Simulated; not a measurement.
System: CsNa2.

Input file:

```
crystal:
  lattice:
    - [7.8514601365, 0.0, 0.0]
    - [-3.9257300683, 6.799563935, 0.0]
    - [0.0, 0.0, 13.09002421]
  atoms:
    - { symbol: Cs, position: [0.66666667, 0.33333333, 0.937947] }
    - { symbol: Cs, position: [0.33333333, 0.66666667, 0.062053] }
    - { symbol: Cs, position: [0.33333333, 0.66666667, 0.437947] }
    - { symbol: Cs, position: [0.66666667, 0.33333333, 0.562053] }
    - { symbol: Na, position: [0.0, 0.0, 0.0] }
    - { symbol: Na, position: [0.0, 0.0, 0.5] }
    - { symbol: Na, position: [0.16386454, 0.32772908, 0.75] }
    - { symbol: Na, position: [0.67227092, 0.83613546, 0.75] }
    - { symbol: Na, position: [0.16386454, 0.83613546, 0.75] }
    - { symbol: Na, position: [0.83613546, 0.67227092, 0.25] }
    - { symbol: Na, position: [0.32772908, 0.16386454, 0.25] }
    - { symbol: Na, position: [0.83613546, 0.16386454, 0.25] }
basis:
  ecutwfc: 420
kpoints:
  mp_grid: { grid: [6, 6, 4] }
hamiltonian:
  xc: pbe
scf:
  occupations: { method: gaussian, width: 0.1 }
output:
  forces: true
  stress: true
  eigenvalues: true
  write_density: true
  write_potential: true
  elf: true
  volumetric_format: npy
relax:
  adjacent_minimum: "off"
  f_tol: 0.01
  max_steps: 80
  cell: { stress_tol: 0.05 }
```

Command:

```sh
dft run input.yaml --threads 1 --pin off --max-ram 2560MiB --backend cpu --events-out ev --progress --plain --runs-dir out
```

Below, planes, directions and counts refer to the conventional cell (a = 7.77 Å, b = 7.77 Å, c = 12.97 Å, α = 90.00°, β = 90.00°, γ = 120.00°).

The fields are those of the relaxed geometry.

Space group P6₃/mmc; a structure from a database of computed crystals, not necessarily the ambient phase; started from the database_194 prototype, which need not be the ambient phase.

These are results of DFT PBE, scalar-relativistic, plane waves, PAW, not measurements.

### What can the converged valence pseudo-density and electron localisation function tell about the bonding?

Cs–Na (4.59 Å): ρ is about 0.02 e/Å³ halfway; the ELF is about 0.10 at the midpoint; no shared electron pair shows on this line.
Cs–Cs (4.87 Å): ρ is about 0.006 e/Å³ halfway; the ELF is about 0 at the midpoint (no shared electron pair shows on this line).

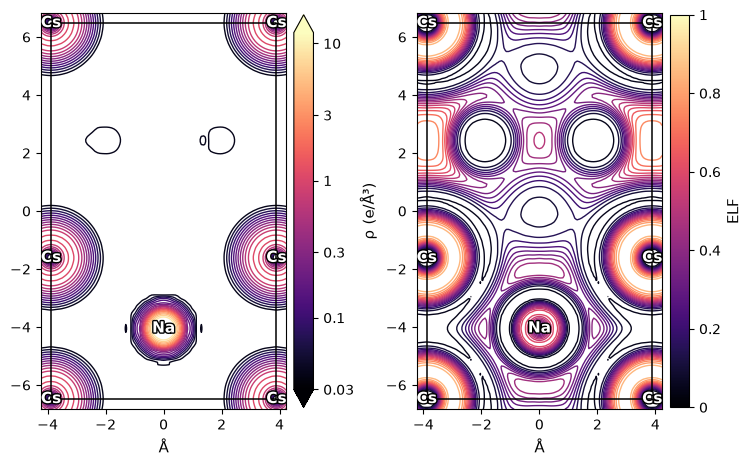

Computed valence pseudo-density and electron localisation function on the (100) plane of the conventional cell, in this order. 

Core electrons are frozen (PAW), and the valence fields are smoothed inside the atomic spheres.

Run time: the PBE cell relaxation behind this (12 atoms in its input) took 4.8 min on one thread of Arm Neoverse V1, with a peak memory of 1.1 GiB. The host was shared, and the program was a development build.
